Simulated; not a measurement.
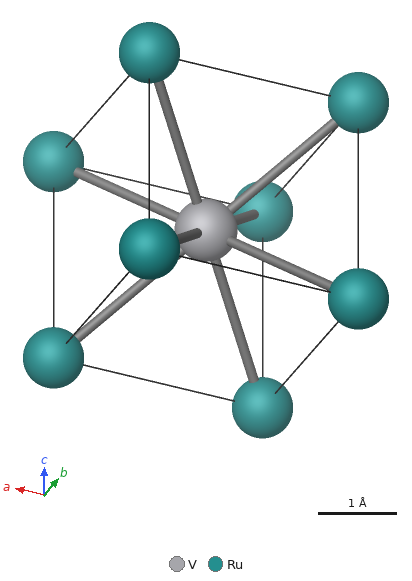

Lattice vibrations of a crystal of VRu, at the zone centre. The picture is a ball-and-stick view of the cell of the calculation, seen from a free direction.

All numbers below come from an electronic-structure code, DFT LDA, scalar-relativistic, plane waves, PAW.

The input:
```yaml
crystal:
  lattice:
    - [2.9513570816, 0.0, 0.0]
    - [0.0, 2.9513570816, 0.0]
    - [0.0, 0.0, 2.9513570816]
  atoms:
    - { symbol: V, position: [0.5, 0.5, 0.5] }
    - { symbol: Ru, position: [0.0, 0.0, 0.0] }
basis:
  ecutwfc: 420
kpoints:
  mp_grid: { grid: [14, 14, 14] }
hamiltonian:
  xc: lda
scf:
  occupations: { method: fermi_dirac, width: 0.15 }
output:
  eigenvalues: true
phonons:
  method: dfpt
  eigenvectors: true
```

Run as
```bash
dft run input.yaml --threads 1 --pin off --max-ram 3072MiB --backend cpu --events-out ev --progress --plain --runs-dir out
```

The frequencies depend somewhat on the k-mesh and the smearing.

### List the optical modes.

The calculation's cell holds 2 atoms, so there are 3 optical modes, in 1 level. The optical modes span T₁u. No level is unstable.

```json
{"level": "1", "symmetry": "T₁u", "frequency (cm⁻¹)": "125", "activity": "infrared-active"}
```

The crystal is a metal, so free carriers screen the infrared response.

The displacement patterns (one member of each degenerate set):

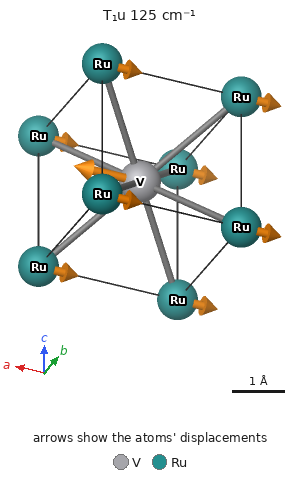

Time and hardware: a run of the LDA phonon calculation behind this needed 46 s of wall time on one thread of Arm Neoverse V1, with a peak memory of 0.75 GiB. The host was shared, and the program was a development build.
